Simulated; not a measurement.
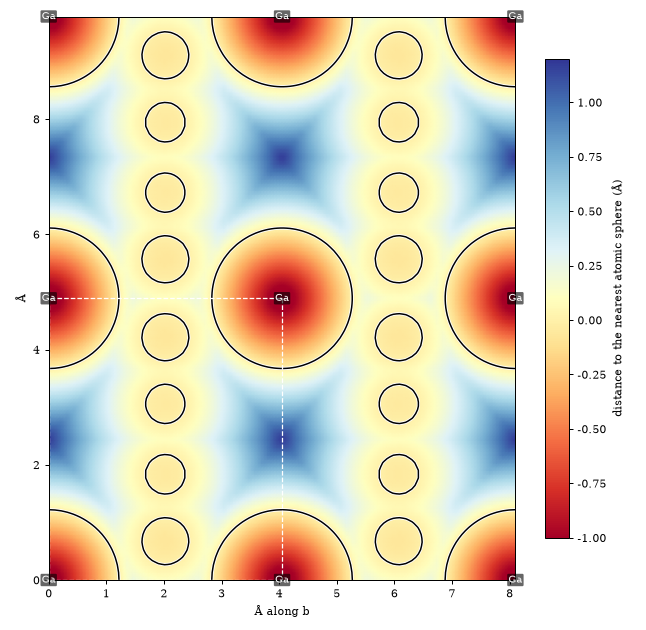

Map of the distance to the nearest atomic sphere in Ga3Ni2 (P-3m1), computed on the section x = 0.000 (parallel to b and c; the dashed line is one cell). The black line marks the spheres' surfaces; positive values are empty space; unlabelled circles belong to atoms above or below the section.

Hard-sphere model; covalent radii (Cordero): Ni 1.24 Å, Ga 1.22 Å.

The cell is taken from the input geometry of an electronic-structure calculation (not necessarily at equilibrium).

```
CELL_PARAMETERS angstrom
4.05000 0.00000 0.00000
-2.02500 3.50740 0.00000
0.00000 0.00000 4.89000
ATOMIC_POSITIONS crystal
Ni 0.33333 0.66667 0.13800
Ni 0.66667 0.33333 0.86200
Ga 0.00000 0.00000 0.00000
Ga 0.33333 0.66667 0.62500
Ga 0.66667 0.33333 0.37500
```

Where is the largest hole in this section, and how large is it?

At 0.000, 0.000, 0.500 (fractional), where the distance reaches 1.20 Å; it is enclosed by 8 Ga (then 6 Ni) in a cubic arrangement. It is the largest hole of the crystal.

How much of the crystal lies outside the spheres?

About 44 % of the cell's volume, and 67 % of this section's area.

What can pass through?

The largest sphere that fits anywhere has a diameter of 2.39 Å; the largest that can travel through the crystal, about 0.5 Å.

Time and hardware: the calculation behind this (5 atoms in its input) took 6.2 s of wall time on 2 threads (processor not recorded). The program was a development build.
